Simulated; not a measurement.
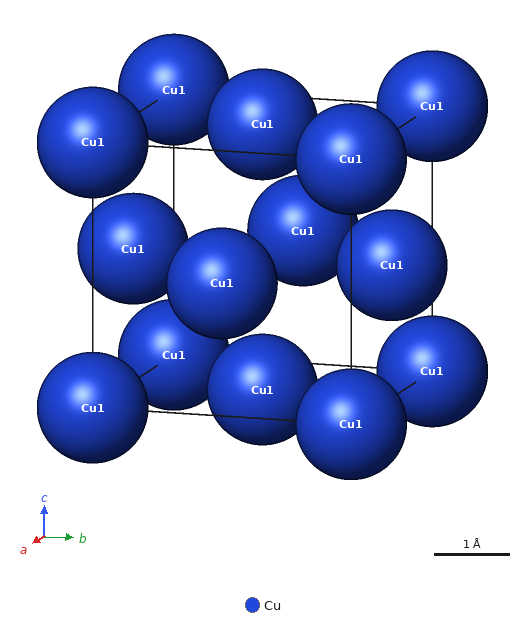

**Figure 1.** The input geometry of the first run (spheres-only view of the cell 4 times as large as that of the calculation, set on its symmetry axes, seen slightly off an axis; atoms are numbered from 1 in the order of the input).

**Cu: a failed or faulty run and its cure**

System: Cu (1 atom in the cell).
Method of the first run: Kohn-Sham DFT of a periodic cell, B3LYP, built-in PAW.

The structure derives from an entry of the Crystallography Open Database. The run did not end well. Text and figures count atoms from 1; the logs count them from 0 in places.

**Input, the first run**
```yaml
crystal:
  lattice:
    - [0.0, 1.8075, 1.8075]
    - [1.8075, 0.0, 1.8075]
    - [1.8075, 1.8075, 0.0]
  atoms:
    - { symbol: Cu, position: [0.0, 0.0, 0.0] }
hamiltonian:
  xc: b3lyp
  pseudopotentials: { kind: paw }
kpoints:
  mp_grid: { grid: [7, 7, 7] }
  band_path:
    path:
      - [[0.0, 0.0, 0.0], [0.5, 0.0, 0.5], [0.5, 0.25, 0.75], [0.375, 0.375, 0.75], [0.0, 0.0, 0.0], [0.5, 0.5, 0.5], [0.625, 0.25, 0.625], [0.5, 0.25, 0.75], [0.5, 0.5, 0.5], [0.375, 0.375, 0.75]]
      - [[0.625, 0.25, 0.625], [0.5, 0.0, 0.5]]
    npoints: 4
scf:
  occupations: { method: fermi_dirac, width: 0.05 }
  n_extra_bands: 6
output:
  forces: true
  stress: true
  eigenvalues: true
  fatbands: false
```

Command:
```bash
dft run input.yaml --threads 2 --pin off --max-ram 5632MiB --backend cpu --events-out ev --progress --plain --runs-dir out
```

Hardware: 2 threads of Arm Neoverse V1, 24 GiB of memory available, shared host.

**Output, shortened to warnings, some set-up lines, iterations and results (the first run)**
```
Warning: output.stress: scf.convergence.dr2_threshold = 1e-7 eV (the SCF's general default) is looser than the 1e-10 eV advised for a printed stress (1e-10 eV for each atom of the cell: 1). What an SCF threshold leaves in a stress goes as its square root, and in the free energy as the threshold itself, and one threshold admits the most on a small cell: of the crystals measured, under no hybrid …
Warning: output.stress: scf.exx.energy_threshold = 1e-6 eV is looser than the 1e-8 eV advised for a stress under a hybrid functional (1e-8 eV for each atom of the cell: 1). Every SCF of the exchange loop can meet its threshold on dr2 while the loop round them stops early: no threshold on dr2 bounds what that leaves in the stress. Set scf.exx.energy_threshold to 1e-8 eV or tighter. The threshold …
Error: the pass "band path" is not served: it follows an SCF under a hybrid functional, so it would have to apply that functional's exchange operator directly, as a sum over orbital pairs, which on k-points of its own, be they those of the SCF's mesh, such a pass takes under an unscreened kernel only where the SCF fills whole bands under a gap, and this one does not: choose a screened hybrid …
Basis set: ecut = 420 eV, 259 PW (Γ), exchange–correlation on 36×36×36 points (8 copies of the dense FFT grid, shifted against one another)
Symmetry: 48 space group operations
k-points: 20 of 343
Initial density: superposition of atomic densities (neutral atoms: chi_scale 0, normalization atom), corrected by the library's trained network
[...]
SCF iter   1: F=—  HF=-6632.400762 eV  |F-HF|=—  |Δ(HF+E_count)|=         —  Δρ=2.17e-2  dr2=3.87e-2  ethr=1.77e-3  ⟨swp⟩=7.3  Hψ=1436  notcnv=0
SCF iter   2: F=—  HF=-6632.394195 eV  |F-HF|=—  |Δ(HF+E_count)|=   6.57e-3  Δρ=3.37e-3  dr2=8.57e-4  ethr=4.84e-6  ⟨swp⟩=3.1  Hψ=1255  notcnv=0
SCF iter   3: F=—  HF=-6632.394112 eV  |F-HF|=—  |Δ(HF+E_count)|=   8.33e-5  Δρ=2.19e-3  dr2=4.71e-4  ethr=4.51e-6  ⟨swp⟩=3.0  Hψ=580  notcnv=0
SCF iter   4: F=—  HF=-6632.394108 eV  |F-HF|=—  |Δ(HF+E_count)|=   3.25e-6  Δρ=1.36e-4  dr2=9.95e-7  ethr=2.48e-6  ⟨swp⟩=2.0  Hψ=515  notcnv=0
SCF iter   5: F=—  HF=-6632.394110 eV  |F-HF|=—  |Δ(HF+E_count)|=   1.88e-6  Δρ=2.59e-5  dr2=2.57e-8  ethr=5.24e-9  ⟨swp⟩=4.0  Hψ=782  notcnv=0
[... 20 lines ...]
SCF iter   3: F=—  HF=-6632.146504 eV  |F-HF|=—  |Δ(HF+E_count)|=   1.51e-4  Δρ=1.87e-5  dr2=3.95e-8  ethr=5.20e-11  ⟨swp⟩=4.3  Hψ=949  notcnv=0
SCF iter   4: F=—  HF=-6632.146504 eV  |F-HF|=—  |Δ(HF+E_count)|=   2.02e-9  Δρ=2.93e-6  dr2=1.29e-8  ethr=5.20e-11  ⟨swp⟩=3.0  Hψ=627  notcnv=0
SCF iter   5: F=—  HF=-6632.146504 eV  |F-HF|=—  |Δ(HF+E_count)|=  3.35e-10  Δρ=2.50e-6  dr2=1.32e-8  ethr=1.85e-12  ⟨swp⟩=3.2  Hψ=712  notcnv=0
SCF iter   6: F=-6632.146504 eV  HF=-6632.146504 eV  |F-HF|=3.64e-12  |Δ(HF+E_count)|=  4.09e-11  Δρ=2.69e-7  dr2=1.27e-8  ethr=1.85e-12  ⟨swp⟩=2.0  Hψ=513  notcnv=0
SCF 4 converged in 6 iterations: F = -6632.146504 eV  dr2 = 1.27e-8
  Residual-converged pass: ⟨swp⟩=2.0  Hψ=448  notcnv=0  max |occ|·‖R‖ = 2.0e-6 eV (tolerance 2.4e-6 eV)  dr2=1.27e-8  dr2_onsite=6.32e-12  max |Δocc| = 3.7e-16
hybrid outer 3: dexx = +3.112e-8 eV, tail = 2.60e-8 eV, Δε = 1.71e-3 eV (about 3.88e-4 eV left of the loop's levels)
hybrid SCF converged: 3 outer / 19 inner (+7 warm-up), last move |dexx| = 3.11e-8 eV, tail = 2.60e-8 eV
Stability not checked: this state was not tested for a lower state beside it, because the functional holds exact exchange (a hybrid, or Hartree-Fock), whose exchange loop this test does not read (fock_operator; see scf.lower_state_search)
Free energy (F): -6632.146504 eV
Frozen-core exchange: fock
Harris-Foulkes:  -6632.146504 eV  (|F-HF|=3.64e-12)
Internal energy: -6632.145315 eV  (E = F + TS)
E sigma→0 (E₀):  -6632.145909 eV
Entropy (-TS):   -0.001189 eV (-1.189 meV/atom)
Fermi energy:    17.210619 eV
--- Per-component energies (eV) ---
  E_band       = -406.892955
  E_kinetic    = 301.728049
  E_local      = -4072.182340  (includes V_loc(G=0)·N_el)
  E_nonlocal   = 396.185277
  E_hartree    = 1807.183721
  E_xc         = -72.724104
  E_vxc        = -93.230768  (∫ρ·V_xc dr)
  E_exx        = -93.473149  (= α·E_x^exact, valence–valence)
  E_paw        = -1602.256556  (= ΣΔE_a)
  E_vpaw       = -366.814899  (= ΣTr[D̂ρ^β])
  E_aug_tail   = 0.000250  (compensation charges beyond the density's cutoff)
  E_ewald      = -3296.453696
  E_core_change = -0.152765  (= ΣΔE_core)
  E_smearing   = -0.001189  (= −TS)
  E_closure    = -0.000001  (closes the sum)
  Σ components = -6632.146504   (vs F -6632.146504, Δ=0.00e0)
--- Forces (eV/Å), atoms counted from 1 ---
  atom   1  Cu    -0.00000000     0.00000000    -0.00000000
  max |Σ_I F_I| component: 1.31e-31 eV/Å
--- Stress (GPa, compression-positive) ---
        7.752094      -0.000000      -0.000000
        0.000000       7.752094       0.000000
        0.000000       0.000000       7.752094
  P = ⅓ Tr σ = 7.7521 GPa (77.521 kbar)
Error: the pass "band path" is not served: it follows an SCF under a hybrid functional, so it would have to apply that functional's exchange operator directly, as a sum over orbital pairs, which on k-points of its own, be they those of the SCF's mesh, such a pass takes under an unscreened kernel …
```

Question: What should be changed in this input?

Answer: The run ended with an error: “the pass "band path" is not served: it follows an SCF under a hybrid functional, so it would have to apply that functional's exchange operator directly, as a sum over orbital pairs, which on k-points of its own, be they those of the SCF's mesh, such a pass takes under an unscreened kernel only where the SCF fills …” The program warns: an analysis step after the SCF failed; the exchange loop's threshold is looser than advised for the stress; the SCF threshold is looser than advised for the printed stress. Points of doubt noted for this run: forces on files of another functional.

A run of the same system that converges differs from this input as follows (lines with − go, lines with + come):
```diff
-  band_path:
-    path:
-      - [[0.0, 0.0, 0.0], [0.5, 0.0, 0.5], [0.5, 0.25, 0.75], [0.375, 0.375, 0.75], [0.0, 0.0, 0.0], [0.5, 0.5, 0.5], [0.625, 0.25, 0.625], [0.5, 0.25, 0.75], [0.5, 0.5, 0.5], [0.375, 0.375, 0.75]]
-      - [[0.625, 0.25, 0.625], [0.5, 0.0, 0.5]]
-    npoints: 4
-  n_extra_bands: 6
-  fatbands: false
```

**Output, shortened to warnings, some set-up lines, iterations and results (the second run)**
```
Warning: output.stress: scf.convergence.dr2_threshold = 1e-7 eV (the SCF's general default) is looser than the 1e-10 eV advised for a printed stress (1e-10 eV for each atom of the cell: 1). What an SCF threshold leaves in a stress goes as its square root, and in the free energy as the threshold itself, and one threshold admits the most on a small cell: of the crystals measured, under no hybrid …
Warning: output.stress: scf.exx.energy_threshold = 1e-6 eV is looser than the 1e-8 eV advised for a stress under a hybrid functional (1e-8 eV for each atom of the cell: 1). Every SCF of the exchange loop can meet its threshold on dr2 while the loop round them stops early: no threshold on dr2 bounds what that leaves in the stress. Set scf.exx.energy_threshold to 1e-8 eV or tighter. The threshold …
Basis set: ecut = 420 eV, 259 PW (Γ), exchange–correlation on 36×36×36 points (8 copies of the dense FFT grid, shifted against one another)
Symmetry: 48 space group operations
k-points: 20 of 343
Initial density: superposition of atomic densities (neutral atoms: chi_scale 0, normalization atom), corrected by the library's trained network
[...]
SCF iter   1: F=—  HF=-6632.400755 eV  |F-HF|=—  |Δ(HF+E_count)|=         —  Δρ=2.17e-2  dr2=3.87e-2  ethr=1.77e-3  ⟨swp⟩=7.2  Hψ=1251  notcnv=0
SCF iter   2: F=—  HF=-6632.394197 eV  |F-HF|=—  |Δ(HF+E_count)|=   6.56e-3  Δρ=3.37e-3  dr2=8.55e-4  ethr=5.00e-6  ⟨swp⟩=3.1  Hψ=1158  notcnv=0
SCF iter   3: F=—  HF=-6632.394113 eV  |F-HF|=—  |Δ(HF+E_count)|=   8.39e-5  Δρ=2.21e-3  dr2=4.78e-4  ethr=4.50e-6  ⟨swp⟩=3.0  Hψ=566  notcnv=0
SCF iter   4: F=—  HF=-6632.394108 eV  |F-HF|=—  |Δ(HF+E_count)|=   4.51e-6  Δρ=1.43e-4  dr2=1.06e-6  ethr=2.52e-6  ⟨swp⟩=2.0  Hψ=474  notcnv=0
SCF iter   5: F=—  HF=-6632.394110 eV  |F-HF|=—  |Δ(HF+E_count)|=   1.87e-6  Δρ=1.64e-5  dr2=1.05e-8  ethr=5.59e-9  ⟨swp⟩=4.0  Hψ=710  notcnv=0
[... 20 lines ...]
SCF iter   4: F=—  HF=-6632.146504 eV  |F-HF|=—  |Δ(HF+E_count)|=   1.11e-4  Δρ=1.57e-4  dr2=1.59e-6  ethr=1.28e-11  ⟨swp⟩=4.8  Hψ=996  notcnv=0
SCF iter   5: F=—  HF=-6632.146504 eV  |F-HF|=—  |Δ(HF+E_count)|=   4.35e-7  Δρ=3.36e-5  dr2=7.52e-8  ethr=1.28e-11  ⟨swp⟩=4.0  Hψ=944  notcnv=0
SCF iter   6: F=—  HF=-6632.146504 eV  |F-HF|=—  |Δ(HF+E_count)|=   1.18e-8  Δρ=8.68e-6  dr2=1.22e-8  ethr=1.28e-11  ⟨swp⟩=3.3  Hψ=675  notcnv=0
SCF iter   7: F=-6632.146504 eV  HF=-6632.146504 eV  |F-HF|=2.09e-11  |Δ(HF+E_count)|=  7.96e-10  Δρ=9.06e-7  dr2=8.02e-9  ethr=1.28e-11  ⟨swp⟩=2.0  Hψ=473  notcnv=0
SCF 4 converged in 7 iterations: F = -6632.146504 eV  dr2 = 8.02e-9
  Residual-converged pass: ⟨swp⟩=2.9  Hψ=518  notcnv=0  max |occ|·‖R‖ = 2.4e-6 eV (tolerance 2.4e-6 eV)  dr2=8.00e-9  dr2_onsite=3.77e-11  max |Δocc| = 7.7e-15
hybrid outer 3: dexx = +1.066e-7 eV, tail = 1.73e-8 eV, Δε = 3.50e-3 eV (about 2.64e-4 eV left of the loop's levels)
hybrid SCF converged: 3 outer / 20 inner (+6 warm-up), last move |dexx| = 1.07e-7 eV, tail = 1.73e-8 eV
Stability not checked: this state was not tested for a lower state beside it, because the functional holds exact exchange (a hybrid, or Hartree-Fock), whose exchange loop this test does not read (fock_operator; see scf.lower_state_search)
Free energy (F): -6632.146504 eV
Frozen-core exchange: fock
Harris-Foulkes:  -6632.146504 eV  (|F-HF|=2.09e-11)
Internal energy: -6632.145315 eV  (E = F + TS)
E sigma→0 (E₀):  -6632.145909 eV
Entropy (-TS):   -0.001189 eV (-1.189 meV/atom)
Fermi energy:    17.210779 eV
--- Per-component energies (eV) ---
  E_band       = -406.891284
  E_kinetic    = 301.728301
  E_local      = -4072.187326  (includes V_loc(G=0)·N_el)
  E_nonlocal   = 396.187277
  E_hartree    = 1807.187927
  E_xc         = -72.724001
  E_vxc        = -93.230630  (∫ρ·V_xc dr)
  E_exx        = -93.473248  (= α·E_x^exact, valence–valence)
  E_paw        = -1602.258030  (= ΣΔE_a)
  E_vpaw       = -366.817236  (= ΣTr[D̂ρ^β])
  E_aug_tail   = 0.000250  (compensation charges beyond the density's cutoff)
  E_ewald      = -3296.453696
  E_core_change = -0.152765  (= ΣΔE_core)
  E_smearing   = -0.001189  (= −TS)
  E_closure    = -0.000004  (closes the sum)
  Σ components = -6632.146504   (vs F -6632.146504, Δ=9.09e-13)
--- Forces (eV/Å), atoms counted from 1 ---
  atom   1  Cu     0.00000000     0.00000000     0.00000000
  max |Σ_I F_I| component: 2.47e-32 eV/Å
--- Stress (GPa, compression-positive) ---
        7.772995       0.000000      -0.000000
       -0.000000       7.772995      -0.000000
        0.000000       0.000000       7.772995
  P = ⅓ Tr σ = 7.7730 GPa (77.730 kbar)
```

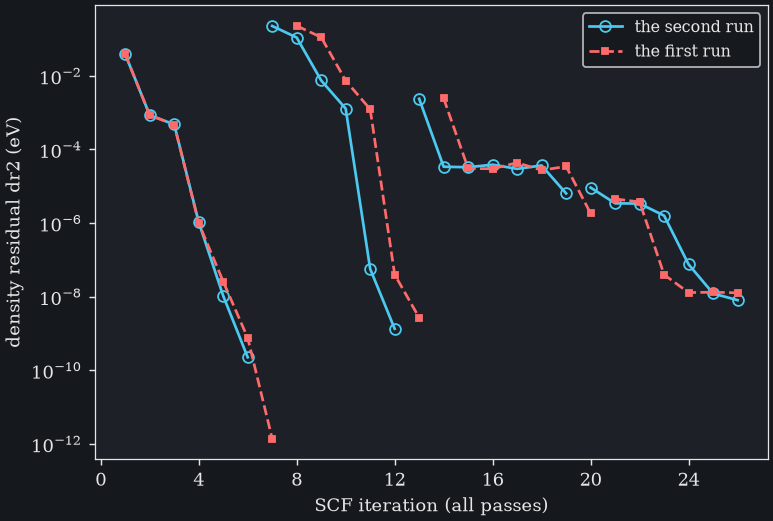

**Figure 2.** Convergence of the two runs: density residual dr2 against the SCF iteration. A break in a curve parts two SCF passes. The second run takes 26 iterations in all, and the first run stops after 26.

**The two runs side by side**

```csv
quantity,the first run,the second run
outcome,error,converged
free energy per atom (eV),–,−6632.1465
gap on the mesh (eV),–,0.00
pressure (GPa),–,7.77
volume per atom (Å³),–,11.81
largest force (eV/Å),–,0.000
SCF iterations,–,26
irreducible k-points,–,20
plane waves at Γ,–,259
wall time (shared host),9.3 s,9.1 s
```

Notes on the second run: The program warns: the exchange loop's threshold is looser than advised for the stress; the SCF threshold is looser than advised for the printed stress. Points of doubt noted for this run: forces on files of another functional. The cell is under a pressure of 7.8 GPa at this level, so it is not at its volume of zero pressure.
